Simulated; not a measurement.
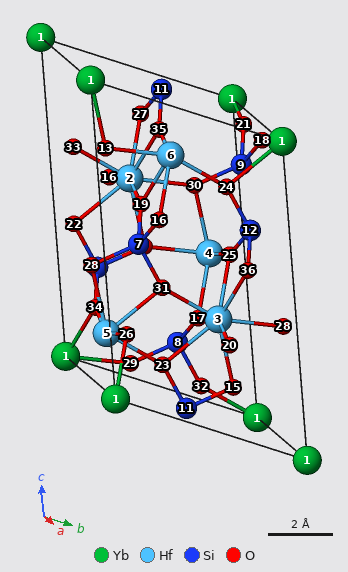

Starting structure of a defect cell of composition YbHf$_{5}$Si$_{6}$O$_{24}$. A ball-and-stick model of the cell of the calculation, seen slightly off an axis.

Method: DFT PBE+U, scalar-relativistic, plane waves, PAW.

Set-up: plane-wave cutoff 420 eV; k-point mesh 2 × 2 × 2; occupations gaussian; smearing width 0.02 eV; U Yb 6.0 eV; collinear spin; atoms relaxed in a fixed cell; force threshold 0.03 eV/Å; at most 40 steps.

```
CELL_PARAMETERS angstrom
6.64491 0.00000 0.00000
0.00000 -6.64491 0.00000
-3.32245 3.32245 -9.02242
ATOMIC_POSITIONS crystal
Yb 0.00000 0.00000 0.00000
Hf 0.33333 0.33333 0.66667
Hf 0.66667 0.66667 0.33333
Hf 0.25000 0.75000 0.50000
Hf 0.58333 0.08333 0.16667
Hf 0.91667 0.41667 0.83333
Si 0.75000 0.25000 0.50000
Si 0.08333 0.58333 0.16667
Si 0.41667 0.91667 0.83333
Si 0.16667 0.16667 0.33333
Si 0.50000 0.50000 0.00000
Si 0.83333 0.83333 0.66667
O 0.89369 0.07790 0.78737
O 0.22702 0.41123 0.45404
O 0.56035 0.74456 0.12071
O 0.99456 0.31035 0.62071
O 0.32790 0.64369 0.28737
O 0.66123 0.97702 0.95404
O 0.62614 0.31035 0.62071
O 0.95948 0.64369 0.28737
O 0.29281 0.97702 0.95404
O 0.22702 0.04281 0.45404
O 0.56035 0.37614 0.12071
O 0.89369 0.70948 0.78737
O 0.58877 0.77298 0.54596
O 0.92210 0.10631 0.21263
O 0.25544 0.43965 0.87929
O 0.68965 0.00544 0.37929
O 0.02298 0.33877 0.04596
O 0.35631 0.67210 0.71263
O 0.68965 0.37386 0.37929
O 0.02298 0.70719 0.04596
O 0.35631 0.04052 0.71263
O 0.29052 0.10631 0.21263
O 0.62386 0.43965 0.87929
O 0.95719 0.77298 0.54596
```

### Predict the outcome.

The largest moves, 0.11 Å, are those of O13, O24, O26 and O34. O34 goes along [2 1 2]. By element the largest moves are O 0.11 Å, Si 0.02 Å, Hf 0.01 Å. Yb stays in place. The cell stays as it was. Among the contacts that change: Yb1–O13 2.276 → 2.382 Å, Yb1–O18 2.139 → 2.172 Å, Hf5–O18 2.276 → 2.249 Å, Hf5–O28 2.276 → 2.301 Å. Among the angles between lasting bonds that change: Hf5–O26–Si10 149.5° → 155.5°, O13–Si12–O24 96.7° → 102.6°, Yb1–O26–Hf5 111.4° → 108.0°. Over 8 accepted moves (9 points after the start) the energy falls by 0.389 eV per cell of the calculation. The largest force component goes from 1.7 to 0.0012 eV/Å. 1 step only repeated the SCF at the same geometry. Cost: 2.9 min on 8 threads of Arm Neoverse V2, on a shared host, peak memory 3.4 GiB.

The end point in the same view:

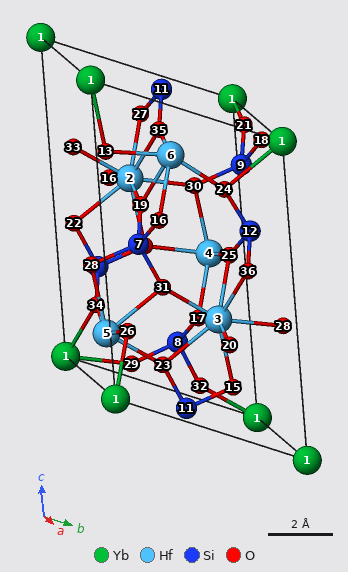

Limits of the set-up: the k-point mesh may be coarse for a cell with partly filled bands; the periodic images lie only 6.6 Å apart, so the values are limited by the cell's size.
